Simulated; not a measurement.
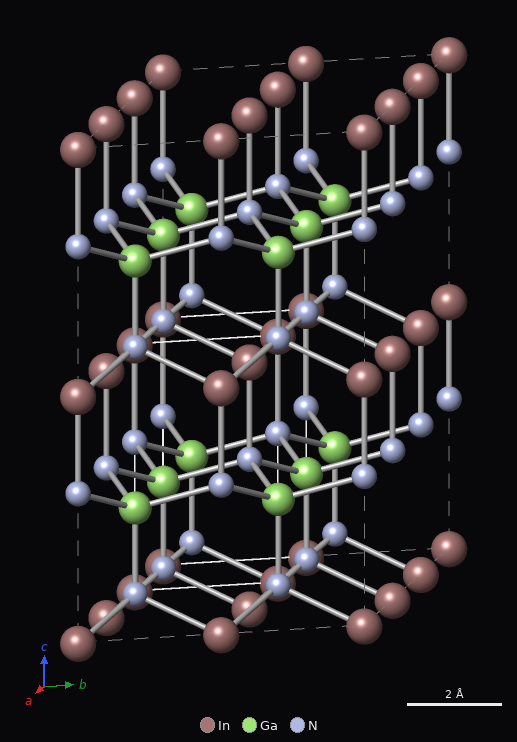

Drawn in the ball-and-stick manner and seen slightly off an axis. The solid frame is a single conventional unit cell within a 3×2×2 block. Cell: a = 3.240 Å, b = 3.240 Å, c = 5.360 Å, α = 90.00°, β = 90.00°, γ = 120.00°.

What structure is drawn here?

Formula: InGaN2. It is primitive hexagonal, space group P3m1 (No. 156). Atoms per cell: 4 (1 In, 1 Ga, 2 N). Each In atom has four N in a distorted tetrahedral arrangement at about 2.0 to 2.1 Å around it. Ga sits among four N in a tetrahedral arrangement at about 1.9 to 2.0 Å. N takes two kinds of site: 1c with three In and one Ga in a distorted tetrahedral arrangement (about 2.0 Å to In, 1.9 Å to Ga); 1a with three Ga and one In in a distorted tetrahedral arrangement (about 2.0 Å to Ga, 2.1 Å to In). The bonds build a three-dimensional framework.

The structure comes from a structure listed in the Materials Project. It was relaxed with DFT PBEsol, scalar-relativistic, plane waves, PAW under a constraint or pressure on the cell, so some stress remains.

At this level of theory the run's own cell isn't at rest (compressed, at 18 GPa), so its distances can differ from those at equilibrium, the more so the softer the solid.

Timing: a run of the PBEsol cell relaxation behind this (4 atoms in its input) took 2.5 min on one thread of Intel Xeon Platinum 8488C (Sapphire Rapids), with a peak memory of 0.52 GiB. Command: `dft run input.yaml --threads 1 --pin off --max-ram 3072MiB --backend cpu --events-out ev --progress --plain --runs-dir out`. The host was shared, and the program was a development build.
